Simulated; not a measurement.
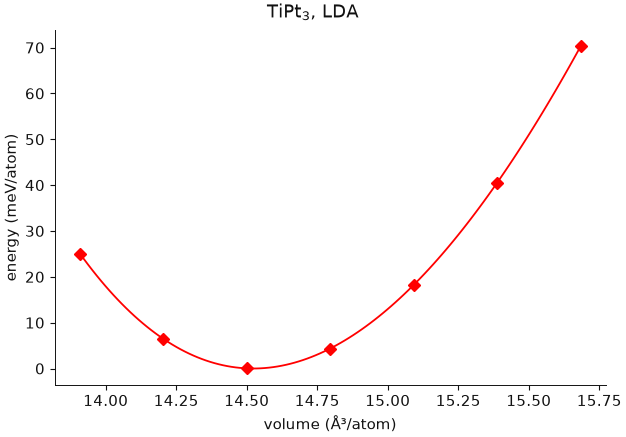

Plotted: energy against volume for TiPt₃, space group Pm-3m (No. 221).

Structure:
```yaml
crystal:
  lattice:
    - [3.89700, 0.00000, 0.00000]
    - [0.00000, 3.89700, 0.00000]
    - [0.00000, 0.00000, 3.89700]
  atoms:
    - { symbol: Pt, position: [0.50000, 0.50000, 0.00000] }
    - { symbol: Pt, position: [0.50000, 0.00000, 0.50000] }
    - { symbol: Pt, position: [0.00000, 0.50000, 0.50000] }
    - { symbol: Ti, position: [0.00000, 0.00000, 0.00000] }
```

Computed with an electronic-structure code: plane-wave DFT, no spin polarisation; energies at scaled volumes of the given cell, shape and fractions fixed, counted from the fit's minimum, third-order Birch-Murnaghan fit. Level: LDA.

```csv
setting,value
k mesh,7×7×7
occupations,Fermi–Dirac
smearing width,0.05 eV
potentials,built-in PAW
wave cutoff,420 eV
density cutoff,1680 eV
```

From this curve and the settings, what does the calculation give for the pressure at the same points?

The pressure falls from 13.64 GPa at volume 13.91 Å³/atom to −17.96 GPa at 15.68 Å³/atom, and changes sign near 14.52 Å³/atom.

| volume (Å³/atom) | pressure (GPa) |
| --- | --- |
| 13.91 | 13.64 |
| 14.20 | 6.65 |
| 14.50 | 0.46 |
| 14.80 | −5.03 |
| 15.09 | −9.88 |
| 15.39 | −14.17 |
| 15.68 | −17.96 |

Limits of the calculation: spin-orbit coupling left out, heavy elements.

Timing: the LDA equation of state behind this (4 atoms in its input) took 8.8 s (wall time) on 2 threads of Arm Neoverse V2. The host was shared, so the time is rough. The program was a development build.
